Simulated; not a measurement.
Single-point calculation, with input and output: SnSe

The run: single-point calculation of SnSe (Cmcm, 4 atoms in the cell). Method and program: DFT, r2SCAN, plane waves, PAW, no spin polarisation.

The structure derives from an entry of the Crystallography Open Database. The geometry comes from this level: r2scan-rvv10. It belongs to a series of runs on one base structure; here: scf.occupations = methfessel_paxton 0.05.

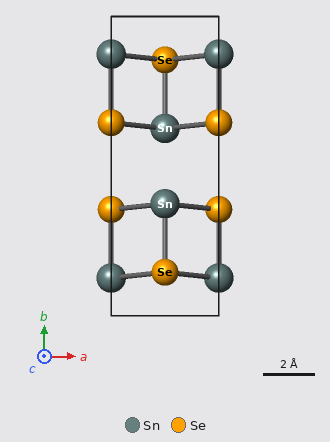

The input geometry (ball-and-stick view of the cell 2 times as large as that of the calculation, set on its symmetry axes, along the c axis).

Input file
```yaml
crystal:
  lattice:
    - [2.1236688901, -5.9040305021, 0.0]
    - [2.1236688901, 5.9040305021, 0.0]
    - [0.0, 0.0, 4.228862499]
  atoms:
    - { symbol: Sn, position: [0.8740995155, 0.1259004845, 0.25] }
    - { symbol: Sn, position: [0.1259004845, 0.8740995155, 0.75] }
    - { symbol: Se, position: [0.6451033442, 0.3548966558, 0.25] }
    - { symbol: Se, position: [0.3548966558, 0.6451033442, 0.75] }
kpoints:
  mp_grid: { grid: [4, 4, 4] }
hamiltonian:
  xc: r2scan
scf:
  occupations: { method: methfessel_paxton, width: 0.05 }
  n_extra_bands: 5
output:
  forces: true
  stress: true
  eigenvalues: true
```

Run on 4 threads of an Arm (aarch64) CPU, shared host.

Launch command:
```bash
dft run input.yaml --threads 4 --pin off --max-ram 3686MiB --backend cpu --events-out ev --progress --plain --runs-dir out
```

What the program printed
```
scf.n_extra_bands = 5 over 30 filled bands (N_el = 60.0): the run solves 35 bands
Engine: dft, aarch64-unknown-linux-gnu
Pseudopotentials: kind: paw
Pseudopotential: Sn, paw, valence charge 14, recommended cutoff 500 eV (meta_gga), Sn.paw
Pseudopotential: Se, paw, valence charge 16, recommended cutoff 500 eV (meta_gga), Se.paw
Functional definition: r2SCAN
  parameter k0 = 0.174
  parameter k1 = 0.065
  parameter a1 = 4.9479
  exchange = r2scan_x(k0 = k0, k1 = k1, a1 = a1)
  correlation = r2scan_c
Crystal: 4 atoms, lattice volume = 106.045 Å³
Basis set: ecut = 500 eV, 2705 PW (Γ), exchange–correlation on 192×192×128 points (64 copies of the dense FFT grid, shifted against one another)
Bands: 35, of which v1, the nominal top of the filled ones, is band 30 counted from 1 (29 counted from 0)
Symmetry: 8 space group operations
Space group: Cmcm (ITA 63), of the structure as read, at distance tolerance 4.7e-5 Å
k-points: 21 of 64
Non-local potential: Sn, projectors of the file, l = 0: 2, l = 1: 2, l = 2: 2, l = 3: 2
Non-local potential: Se, projectors of the file, l = 0: 2, l = 1: 2, l = 2: 3, l = 3: 1
PAW form: soft (Blöchl's): semilocal exchange-correlation on the pseudo side does not see the compensation charge
PAW frozen core: Sn, regenerated for the run's functional (the file was generated under x = pbe(κ = 0.804, μ = 0.2195149727645171), c = pbe(β = 0.06672455060314922))
PAW frozen core: Se, regenerated for the run's functional (the file was generated under x = pbe(κ = 0.804, μ = 0.2195149727645171), c = pbe(β = 0.06672455060314922))
PAW one-centre angular grid: Sn, 590 points (default); XC on 249 of its mesh's 2787 points in the sphere
PAW one-centre angular grid: Se, 590 points (default); XC on 160 Gauss nodes
Initial density: superposition of atomic densities (neutral atoms: chi_scale 0, normalization atom), corrected by the library's trained network
Initial wavefunctions: pseudopotential atomic-orbital guess
Functional: x = r2scan, c = r2scan; τ floored in thin density (d = 2e-4 eV/Å³)
SCF iter   1: F=—  HF=-23035.254482 eV  |F-HF|=—  |Δ(HF+E_count)|=         —  Δρ=5.08e-3  dr2=3.22e-2  dr2_τ=6.78e-3  ethr=1.77e-3  ⟨swp⟩=6.8  Hψ=2970  notcnv=0
preconditioner: auto → Resta (q_TF=auto, 2.481 Å⁻¹)  ε∞=2.8  [insulator: Δε(μ)=0.665 eV  Ē_g=17.196 eV  σ=0.050 eV  W_gap=1.00  n_scr=26 (ndim 8)  ℏωp=22.8 eV  f_vac=0.000  D(μ)=-0.00/eV (n_scr^D=0)  ε∞_Penn≈2.8]
SCF iter   2: F=—  HF=-23035.273838 eV  |F-HF|=—  |Δ(HF+E_count)|=   1.94e-2  S|Δr|=    0.00e0  Δρ=2.38e-3  dr2=5.97e-3  dr2_τ=1.95e-4  ethr=5.36e-5  ⟨swp⟩=2.0  Hψ=1611  notcnv=0  defer=21
SCF iter   3: F=—  HF=-23035.274388 eV  |F-HF|=—  |Δ(HF+E_count)|=   5.51e-4  S|Δr|=    0.00e0  Δρ=8.37e-4  dr2=5.46e-4  dr2_τ=1.35e-5  ethr=9.95e-6  ⟨swp⟩=2.0  Hψ=868  notcnv=0  defer=21
SCF iter   4: F=—  HF=-23035.274604 eV  |F-HF|=—  |Δ(HF+E_count)|=   2.16e-4  S|Δr|=    0.00e0  Δρ=2.18e-4  dr2=3.78e-5  dr2_τ=9.28e-7  ethr=9.10e-7  ⟨swp⟩=2.9  Hψ=1344  notcnv=0  defer=21
SCF iter   5: F=—  HF=-23035.274633 eV  |F-HF|=—  |Δ(HF+E_count)|=   2.93e-5  S|Δr|=    0.00e0  Δρ=5.28e-5  dr2=3.72e-6  dr2_τ=1.25e-7  ethr=6.29e-8  ⟨swp⟩=3.0  Hψ=1344  notcnv=0  defer=21
SCF iter   6: F=—  HF=-23035.274633 eV  |F-HF|=—  |Δ(HF+E_count)|=   2.93e-7  S|Δr|=    0.00e0  Δρ=1.70e-5  dr2=2.34e-7  dr2_τ=7.45e-9  ethr=6.20e-9  ⟨swp⟩=2.0  Hψ=1063  notcnv=0  defer=21
SCF iter   7: F=-23035.274634 eV  HF=-23035.274634 eV  |F-HF|=1.71e-9  |Δ(HF+E_count)|=   3.06e-7  S|Δr|=    0.00e0  Δρ=3.03e-6  dr2=1.21e-8  dr2_τ=2.74e-10  ethr=1.67e-10  ⟨swp⟩=9.8  Hψ=3277  notcnv=0
SCF 1 converged in 7 iterations: F = -23035.274634 eV  dr2 = 1.21e-8
  greatest PAW one-centre occupation: 1.000 electrons in one spin orbital (limit 2), on the Se atom at site 3 (counted from 0), in its partial waves of l = 2
SCF converged after 7 iterations
Stability not checked: this state was not tested for a lower state beside it, because cold or Methfessel-Paxton smearing, or corrected tetrahedra, fill the levels in a way that the test cannot read (fill_not_monotonic; see scf.lower_state_search)
Free energy (F): -23035.274634 eV
Harris-Foulkes:  -23035.274634 eV  (|F-HF|=1.71e-9)
Internal energy: -23035.274634 eV  (E = F + TS)
E sigma→0 (E₀):  -23035.274634 eV
Fermi energy:    9.152481 eV
Step filling:    the computed levels leave a gap of 0.6553 eV = 13.1 smearing widths at the electron count; against every level under it full and every level over it empty, smearing changes F+E_penalty+E_count by +1.37e-19 meV and its σ→0 estimate by -2.83e-18 meV
--- Per-component energies (eV) ---
  E_band       = -978.434956
  E_kinetic    = 608.024438
  E_local      = -6620.760407  (includes V_loc(G=0)·N_el)
  E_nonlocal   = -1257.281923
  E_hartree    = 3496.823157
  E_xc         = -948.214622
  E_vxc        = -422.263579  (∫ρ·V_xc dr)
  E_paw        = -12161.854040  (= ΣΔE_a)
  E_vpaw       = -303.176175  (= ΣTr[D̂ρ^β])
  E_aug_tail   = -0.000417  (compensation charges beyond the density's cutoff)
  E_vtau       = 23.376317  (kinetic-family band-sum trace: ∫τ·v_τ [+ j·A + Jᵃ·Aᵃ] dr)
  E_ewald      = -6149.951920
  E_core_change = -2.058901  (= ΣΔE_core)
  E_smearing   = 0.000000  (= −TS)
  E_closure    = -0.000000  (closes the sum)
  Σ components = -23035.274634   (vs F -23035.274634, Δ=0.00e0)
--- Forces (eV/Å), atoms counted from 1 ---
  atom   1  Sn     0.00000000     0.04327235     0.00000000
  atom   2  Sn     0.00000000    -0.04327235     0.00000000
  atom   3  Se     0.00000000    -0.03410488     0.00000000
  atom   4  Se     0.00000000     0.03410488     0.00000000
  max |Σ_I F_I| component: 0.00e0 eV/Å
--- Stress (GPa, compression-positive) ---
        0.769450       0.000000       0.000000
        0.000000       0.854731       0.000000
        0.000000       0.000000       0.807547
  P = ⅓ Tr σ = 0.8106 GPa (8.106 kbar)
--- Band table (eV; the first three rows and the last of 21) ---
  k-point 0: bands = ["-39.2199", "-39.2197", "-39.2184", "-39.2183", "-39.2162", "-39.2160", "-39.2149", "-39.2145", "-39.2136", "-39.2131", "-13.1548", "-13.1518", "-13.1398", "-13.1396", "-13.1229", "-13.1179", "-13.0967", "-13.0876", "-13.0875", "-13.0619", "-5.4120", "-3.8154", "2.8730", "3.5323", "3.9723", "5.2850", "5.6215", "6.4868", "7.0985", "8.3898", "12.8664", "13.3529", "13.3720", "14.0606", "14.1433"]
  k-point 1: bands = ["-39.2199", "-39.2197", "-39.2183", "-39.2183", "-39.2161", "-39.2160", "-39.2148", "-39.2146", "-39.2136", "-39.2132", "-13.1478", "-13.1473", "-13.1456", "-13.1454", "-13.1233", "-13.1054", "-13.0981", "-13.0862", "-13.0861", "-13.0698", "-5.0896", "-3.8732", "1.8770", "2.7669", "4.1531", "6.0666", "6.0971", "6.8703", "7.8592", "8.0525", "11.6782", "11.8560", "11.9039", "12.7203", "14.1636"]
  k-point 2: bands = ["-39.2198", "-39.2198", "-39.2183", "-39.2183", "-39.2160", "-39.2160", "-39.2147", "-39.2147", "-39.2134", "-39.2134", "-13.1511", "-13.1511", "-13.1437", "-13.1437", "-13.1084", "-13.1084", "-13.0865", "-13.0865", "-13.0850", "-13.0850", "-4.3518", "-4.3518", "1.5916", "1.5916", "5.3373", "5.3373", "7.0656", "7.0656", "8.7543", "8.7543", "10.1222", "10.1222", "10.7332", "10.7332", "14.4092"]
  k-point 20: bands = ["-39.2198", "-39.2198", "-39.2183", "-39.2183", "-39.2160", "-39.2160", "-39.2147", "-39.2147", "-39.2134", "-39.2134", "-13.1491", "-13.1491", "-13.1429", "-13.1429", "-13.1171", "-13.1171", "-13.0869", "-13.0869", "-13.0775", "-13.0775", "-4.3041", "-4.3041", "1.0139", "1.0139", "6.9305", "6.9305", "7.1718", "7.1718", "8.0775", "8.0775", "10.9125", "10.9125", "11.2684", "11.2684", "11.8839"]
```

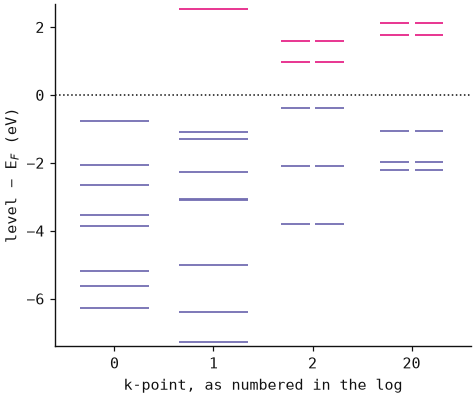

Kohn–Sham levels near the Fermi level (dotted) at the few k-points that the log prints; levels within 0.02 eV of each other stand side by side. Among these points the highest filled and lowest empty levels are 1.37 eV apart; the gap on the full mesh, 0.66 eV, has an edge at a point that isn't printed.

Key numbers

```json
{"quantity": "outcome", "value": "converged"}
{"quantity": "space group (tolerance 0.01 Å)", "value": "Cmcm (63)"}
{"quantity": "electrons treated", "value": "60"}
{"quantity": "free energy", "value": "−23035.2746 eV"}
{"quantity": "Fermi energy", "value": "9.152 eV"}
{"quantity": "gap on the k-point mesh", "value": "0.66 eV"}
{"quantity": "pressure", "value": "0.81 GPa"}
{"quantity": "largest force (length of the vector)", "value": "0.043 eV/Å"}
{"quantity": "wall time", "value": "7.5 s (CPU time 28 s)"}
{"quantity": "peak memory", "value": "0.78 GiB"}
```

Remarks

Settings chosen away from the usual ones: scf.occupations = methfessel_paxton 0.05.
